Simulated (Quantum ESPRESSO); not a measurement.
## Ti: geometry relaxation (part 1 of 2)

The run: geometry relaxation of Ti (2 atoms in the cell). Method and program: Kohn-Sham DFT of a periodic cell, PBEsol, GBRV 1.5 PBEsol, no spin polarisation (Quantum ESPRESSO 7.5).

The structure derives from an entry of the Crystallography Open Database.

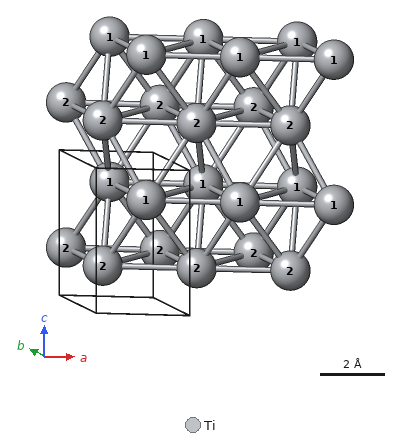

**Figure 1.** The structure as given in the input (ball-and-stick view of the cell of the calculation, repeated 3 × 2 × 2, seen slightly off an axis; atoms are numbered from 1 in the order of the input). An atom can appear more than once, as a periodic image.

### Results in brief

| quantity | value |
| --- | --- |
| outcome | converged |
| space group (tolerance 0.01 Å) | Cmcm (63) |
| electrons treated | 24 |
| free energy | −3242.0662 eV |
| Fermi energy | 12.874 eV |
| gap on the k-point mesh | none (metallic) |
| pressure | −6.68 GPa |
| final volume | 35.62 Å³ |
| largest force (length of the vector) at the end | 0.009 eV/Å |
| final cell | a = 2.979 Å, b = 2.957 Å, c = 4.680 Å, α = 90.00°, β = 90.00°, γ = 120.25° |
| hardware | 2 threads of Arm Neoverse V2, 24 GiB of memory available, shared host |
| wall time | 84 s (CPU time 2.8 min) |
| peak memory | 0.24 GiB |

Notes on the run: negative rho. The cell is under a tension of 6.7 GPa at this level, so it is not at its equilibrium volume.

### Input file
```
&CONTROL
  calculation = 'relax'
  prefix = 'pwscf'
  outdir = './tmp'
  pseudo_dir = './pseudo'
  tprnfor = .true.
  tstress = .true.
  disk_io = 'low'
  nstep = 40
  forc_conv_thr = 0.0004
  etot_conv_thr = 1d-05
/
&SYSTEM
  ibrav = 0
  celldm(1) = 8
  nat = 2
  ntyp = 1
  ecutwfc = 45
  ecutrho = 360
  nbnd = 19
  occupations = 'smearing'
  smearing = 'fd'
  degauss = 0.00367493
/
&ELECTRONS
  conv_thr = 4d-10
  electron_maxstep = 120
  mixing_beta = 0.5
/
&IONS
  ion_dynamics = 'bfgs'
/
ATOMIC_SPECIES
Ti    47.8670 ti_pbesol_v1.4.uspp.F.UPF
CELL_PARAMETERS alat
  0.7038048735403   0.0000000000000   0.0000000000000
 -0.3519024367702   0.6034781186156   0.0000000000000
  0.0000000000000   0.0000000000000   1.1054897829061
ATOMIC_POSITIONS crystal
Ti     0.6666666667    0.3333333333    0.7500000000
Ti     0.3333333333    0.6666666667    0.2500000000
K_POINTS automatic
10 10 6 0 0 0
```

Command:
```bash
OMP_NUM_THREADS=1 mpirun -n 2 pw.x -nk 2 -in pw.in > pw.out
```

### Output
```
This program is part of the open-source Quantum ESPRESSO suite
     for quantum simulation of materials; please cite
         "P. Giannozzi et al., J. Phys.:Condens. Matter 21 395502 (2009);
         "P. Giannozzi et al., J. Phys.:Condens. Matter 29 465901 (2017);
         "P. Giannozzi et al., J. Chem. Phys. 152 154105 (2020);
          URL
     in publications or presentations arising from this work. More details at

     Message from routine setup:
     using ibrav=0 with symmetry is DISCOURAGED, use correct ibrav instead

     K-points division:     npool     =       2
     Subspace diagonalization in iterative solution of the eigenvalue problem:
     a serial algorithm will be used

     G-vector sticks info
     --------------------
     sticks:   dense  smooth     PW     G-vecs:    dense   smooth      PW
     Sum         769     381    121                27681     9773    1785

     Using Slab Decomposition

     bravais-lattice index     =            0
     lattice parameter (alat)  =       8.0000  a.u.
     unit-cell volume          =     240.4022 (a.u.)^3
     number of atoms/cell      =            2
     number of atomic types    =            1
     number of electrons       =        24.00
     number of Kohn-Sham states=           19
     kinetic-energy cutoff     =      45.0000  Ry
     charge density cutoff     =     360.0000  Ry
     scf convergence threshold =      4.0E-10
     mixing beta               =       0.5000
     number of iterations used =            8  plain     mixing
     energy convergence thresh.=      1.0E-05
     force convergence thresh. =      4.0E-04
     Exchange-correlation= SLA  PW   PSX  PSC
                           (   1   4  10   8   0   0   0)
     nstep                     =           40

     celldm(1)=   8.000000  celldm(2)=   0.000000  celldm(3)=   0.000000
     celldm(4)=   0.000000  celldm(5)=   0.000000  celldm(6)=   0.000000

     crystal axes: (cart. coord. in units of alat)
               a(1) = (   0.703805   0.000000   0.000000 )
               a(2) = (  -0.351902   0.603478   0.000000 )
               a(3) = (   0.000000   0.000000   1.105490 )

     reciprocal axes: (cart. coord. in units 2 pi/alat)
               b(1) = (  1.420848  0.828530 -0.000000 )
               b(2) = (  0.000000  1.657061  0.000000 )
               b(3) = (  0.000000 -0.000000  0.904576 )

     PseudoPot. # 1 for Ti read from file:
     ti_pbesol_v1.4.uspp.F.UPF
     Pseudo is Ultrasoft + core correction, Zval = 12.0
     Generated by new atomic code, or converted to UPF format
     Using radial grid of  851 points,  6 beta functions with:
                l(1) =   0
                l(2) =   0
                l(3) =   1
                l(4) =   1
                l(5) =   2
                l(6) =   2
     Q(r) pseudized with  6 coefficients,  rinner =    1.000   1.000   1.000
                                                       1.000   1.000

     atomic species   valence    mass     pseudopotential
     Ti               12.00    47.86700     Ti( 1.00)

      8 Sym. Ops., with inversion, found ( 4 have fractional translation)

   Cartesian axes

     site n.     atom                  positions (alat units)
         1        Ti     tau(   1) = (   0.3519024   0.2011594   0.8291173  )
         2        Ti     tau(   2) = (  -0.0000000   0.4023187   0.2763724  )

     number of k points=   124  Fermi-Dirac smearing, width (Ry)=  0.0037

     Number of k-points >= 100: set verbosity='high' to print them.

     Dense  grid:    27681 G-vectors     FFT dimensions: (  36,  36,  54)

     Smooth grid:     9773 G-vectors     FFT dimensions: (  25,  24,  40)

     Check: negative core charge=   -0.000016

     Initial potential from superposition of free atoms

     starting charge      21.9999, renormalised to      24.0000

     negative rho (up, down):  2.129E-03 0.000E+00
     Starting wfcs are   20 randomized atomic wfcs

     Self-consistent Calculation

     iteration #  1     ecut=    45.00 Ry     beta= 0.50
     Davidson diagonalization with overlap
     ethr =  1.00E-02,  avg # of iterations =  3.7

     negative rho (up, down):  2.281E-03 0.000E+00

     total energy              =    -237.96515021 Ry
     estimated scf accuracy    <       1.30275378 Ry

     iteration #  2     ecut=    45.00 Ry     beta= 0.50
     Davidson diagonalization with overlap
     ethr =  5.43E-03,  avg # of iterations =  2.7

     negative rho (up, down):  1.846E-03 0.000E+00

     total energy              =    -238.28167549 Ry
     estimated scf accuracy    <       0.01311035 Ry

     iteration #  3     ecut=    45.00 Ry     beta= 0.50
     Davidson diagonalization with overlap
     ethr =  5.46E-05,  avg # of iterations =  4.4

     negative rho (up, down):  1.403E-03 0.000E+00

     total energy              =    -238.28612581 Ry
     estimated scf accuracy    <       0.00288898 Ry

     iteration #  4     ecut=    45.00 Ry     beta= 0.50
     Davidson diagonalization with overlap
     ethr =  1.20E-05,  avg # of iterations =  3.8

     negative rho (up, down):  1.383E-03 0.000E+00

     total energy              =    -238.28677994 Ry
     estimated scf accuracy    <       0.00307636 Ry

     iteration #  5     ecut=    45.00 Ry     beta= 0.50
     Davidson diagonalization with overlap
     ethr =  1.20E-05,  avg # of iterations =  2.5

     negative rho (up, down):  1.372E-03 0.000E+00

     total energy              =    -238.28744319 Ry
     estimated scf accuracy    <       0.00000173 Ry

     iteration #  6     ecut=    45.00 Ry     beta= 0.50
     Davidson diagonalization with overlap
     ethr =  7.21E-09,  avg # of iterations =  5.3

     negative rho (up, down):  1.368E-03 0.000E+00

     total energy              =    -238.28746264 Ry
     estimated scf accuracy    <       0.00000466 Ry

     iteration #  7     ecut=    45.00 Ry     beta= 0.50
     Davidson diagonalization with overlap
     ethr =  7.21E-09,  avg # of iterations =  1.0

     negative rho (up, down):  1.365E-03 0.000E+00

     total energy              =    -238.28745980 Ry
     estimated scf accuracy    <       0.00000538 Ry

     iteration #  8     ecut=    45.00 Ry     beta= 0.50
     Davidson diagonalization with overlap
     ethr =  7.21E-09,  avg # of iterations =  3.8

     negative rho (up, down):  1.365E-03 0.000E+00

     total energy              =    -238.28746089 Ry
     estimated scf accuracy    <          1.7E-09 Ry

     iteration #  9     ecut=    45.00 Ry     beta= 0.50
     Davidson diagonalization with overlap
     ethr =  6.99E-12,  avg # of iterations =  4.2

     negative rho (up, down):  1.365E-03 0.000E+00

     total energy              =    -238.28746090 Ry
     estimated scf accuracy    <          5.0E-09 Ry

     iteration # 10     ecut=    45.00 Ry     beta= 0.50
     Davidson diagonalization with overlap
     ethr =  6.99E-12,  avg # of iterations =  3.9

     negative rho (up, down):  1.365E-03 0.000E+00

     End of self-consistent calculation

     Number of k-points >= 100: set verbosity='high' to print the bands.

     the Fermi energy is    12.8744 ev

!    total energy              =    -238.28746090 Ry
     estimated scf accuracy    <          1.7E-10 Ry
     smearing contrib. (-TS)   =      -0.00146321 Ry
     internal energy E=F+TS    =    -238.28599768 Ry

     The total energy is F=E-TS. E is the sum of the following terms:
     one-electron contribution =     -83.12492380 Ry
     hartree contribution      =      49.02945019 Ry
     xc contribution           =     -35.67685917 Ry
     ewald contribution        =    -168.51366491 Ry

     convergence has been achieved in  10 iterations

     negative rho (up, down):  1.365E-03 0.000E+00

     Forces acting on atoms (cartesian axes, Ry/au):

     atom    1 type  1   force =     0.00000000    0.00095614    0.00000000
     atom    2 type  1   force =     0.00000000   -0.00095614    0.00000000

     Total force =     0.001352     Total SCF correction =     0.000001

     Computing stress (Cartesian axis) and pressure

     negative rho (up, down):  1.365E-03 0.000E+00
          total   stress  (Ry/bohr**3)                   (kbar)     P=      -66.87
  -0.00048989  -0.00000000   0.00000000          -72.06       -0.00        0.00
  -0.00000000  -0.00041668   0.00000000           -0.00      -61.30        0.00
   0.00000000   0.00000000  -0.00045722            0.00        0.00      -67.26

     BFGS Geometry Optimization
     Energy error            =      1.8E-06 Ry
     Gradient error          =      9.6E-04 Ry/Bohr

     number of scf cycles    =   1
     number of bfgs steps    =   0

     energy             new  =    -238.2874608969 Ry

     new trust radius        =       0.0009561407 bohr
     new conv_thr            =       0.0000000004 Ry

ATOMIC_POSITIONS (crystal)
Ti               0.6667656907        0.3335313812        0.7500000000
Ti               0.3332343093        0.6664686188        0.2500000000

     NEW-OLD atomic charge density approx. for the potential

     Check: negative core charge=   -0.000016

     negative rho (up, down):  1.365E-03 0.000E+00

     Self-consistent Calculation

     iteration #  1     ecut=    45.00 Ry     beta= 0.50
     Davidson diagonalization with overlap
     ethr =  1.00E-06,  avg # of iterations =  2.0

     Threshold (ethr) on eigenvalues was too large:
     Diagonalizing with lowered threshold

     Davidson diagonalization with overlap
     ethr =  3.64E-10,  avg # of iterations =  4.1

     negative rho (up, down):  1.365E-03 0.000E+00

     total energy              =    -238.28746266 Ry
     estimated scf accuracy    <       0.00000004 Ry

     iteration #  2     ecut=    45.00 Ry     beta= 0.50
     Davidson diagonalization with overlap
     ethr =  1.82E-10,  avg # of iterations =  1.5

     negative rho (up, down):  1.365E-03 0.000E+00

     total energy              =    -238.28746267 Ry
     estimated scf accuracy    <          6.5E-09 Ry

     iteration #  3     ecut=    45.00 Ry     beta= 0.50
     Davidson diagonalization with overlap
     ethr =  2.71E-11,  avg # of iterations =  1.8

     negative rho (up, down):  1.365E-03 0.000E+00

     total energy              =    -238.28746267 Ry
     estimated scf accuracy    <          4.2E-10 Ry

     iteration #  4     ecut=    45.00 Ry     beta= 0.50
     Davidson diagonalization with overlap
     ethr =  1.76E-12,  avg # of iterations =  2.3

     negative rho (up, down):  1.365E-03 0.000E+00

     End of self-consistent calculation

     Number of k-points >= 100: set verbosity='high' to print the bands.

     the Fermi energy is    12.8744 ev

!    total energy              =    -238.28746267 Ry
     estimated scf accuracy    <          1.9E-11 Ry
     smearing contrib. (-TS)   =      -0.00146348 Ry
     internal energy E=F+TS    =    -238.28599919 Ry

     The total energy is F=E-TS. E is the sum of the following terms:
     one-electron contribution =     -83.12485654 Ry
     hartree contribution      =      49.02946458 Ry
     xc contribution           =     -35.67687241 Ry
     ewald contribution        =    -168.51373482 Ry

     convergence has been achieved in   4 iterations

     negative rho (up, down):  1.365E-03 0.000E+00

     Forces acting on atoms (cartesian axes, Ry/au):

     atom    1 type  1   force =     0.00000000    0.00089517    0.00000000
     atom    2 type  1   force =     0.00000000   -0.00089517    0.00000000

     Total force =     0.001266     Total SCF correction =     0.000011

     Computing stress (Cartesian axis) and pressure

     negative rho (up, down):  1.365E-03 0.000E+00
          total   stress  (Ry/bohr**3)                   (kbar)     P=      -66.79
  -0.00048851  -0.00000000   0.00000000          -71.86       -0.00        0.00
  -0.00000000  -0.00041686   0.00000000           -0.00      -61.32        0.00
   0.00000000   0.00000000  -0.00045668            0.00        0.00      -67.18

     Energy error            =      1.8E-06 Ry
     Gradient error          =      9.0E-04 Ry/Bohr

     number of scf cycles    =   2
     number of bfgs steps    =   1

     energy             old  =    -238.2874608969 Ry
     energy             new  =    -238.2874626661 Ry

     CASE: energy            _new < energy            _old

     WARNING: bfgs curvature condition failed, Theta= 0.854
     new trust radius        =       0.0010517547 bohr
     new conv_thr            =            4.0E-12 Ry

ATOMIC_POSITIONS (crystal)
Ti               0.6668746170        0.3337492339        0.7500000000
Ti               0.3331253830        0.6662507661        0.2500000000

     NEW-OLD atomic charge density approx. for the potential

     Check: negative core charge=   -0.000016

     negative rho (up, down):  1.364E-03 0.000E+00

     Self-consistent Calculation

     iteration #  1     ecut=    45.00 Ry     beta= 0.50
     Davidson diagonalization with overlap
     ethr =  1.00E-06,  avg # of iterations =  2.0

     Threshold (ethr) on eigenvalues was too large:
     Diagonalizing with lowered threshold

     Davidson diagonalization with overlap
     ethr =  4.34E-10,  avg # of iterations =  4.1

     negative rho (up, down):  1.364E-03 0.000E+00

     total energy              =    -238.28746447 Ry
     estimated scf accuracy    <       0.00000005 Ry

     iteration #  2     ecut=    45.00 Ry     beta= 0.50
     Davidson diagonalization with overlap
     ethr =  2.20E-10,  avg # of iterations =  1.5

     negative rho (up, down):  1.364E-03 0.000E+00

     total energy              =    -238.28746447 Ry
     estimated scf accuracy    <          7.8E-09 Ry

     iteration #  3     ecut=    45.00 Ry     beta= 0.50
     Davidson diagonalization with overlap
     ethr =  3.27E-11,  avg # of iterations =  1.8

     negative rho (up, down):  1.364E-03 0.000E+00

     total energy              =    -238.28746448 Ry
     estimated scf accuracy    <          4.9E-10 Ry

     iteration #  4     ecut=    45.00 Ry     beta= 0.50
     Davidson diagonalization with overlap
     ethr =  2.06E-12,  avg # of iterations =  2.3

     negative rho (up, down):  1.364E-03 0.000E+00

     total energy              =    -238.28746448 Ry
     estimated scf accuracy    <          1.8E-11 Ry

     iteration #  5     ecut=    45.00 Ry     beta= 0.50
     Davidson diagonalization with overlap
     ethr =  1.00E-13,  avg # of iterations =  3.0

     negative rho (up, down):  1.364E-03 0.000E+00

     End of self-consistent calculation

     Number of k-points >= 100: set verbosity='high' to print the bands.

     the Fermi energy is    12.8743 ev

!    total energy              =    -238.28746448 Ry
     estimated scf accuracy    <          1.3E-12 Ry
     smearing contrib. (-TS)   =      -0.00146377 Ry
     internal energy E=F+TS    =    -238.28600071 Ry

     The total energy is F=E-TS. E is the sum of the following terms:
     one-electron contribution =     -83.12470827 Ry
     hartree contribution      =      49.02938467 Ry
     xc contribution           =     -35.67686875 Ry
     ewald contribution        =    -168.51380836 Ry

     convergence has been achieved in   5 iterations

     negative rho (up, down):  1.364E-03 0.000E+00

     Forces acting on atoms (cartesian axes, Ry/au):

     atom    1 type  1   force =     0.00000000    0.00082580    0.00000000
     atom    2 type  1   force =     0.00000000   -0.00082580    0.00000000

     Total force =     0.001168     Total SCF correction =     0.000003

     Computing stress (Cartesian axis) and pressure
```
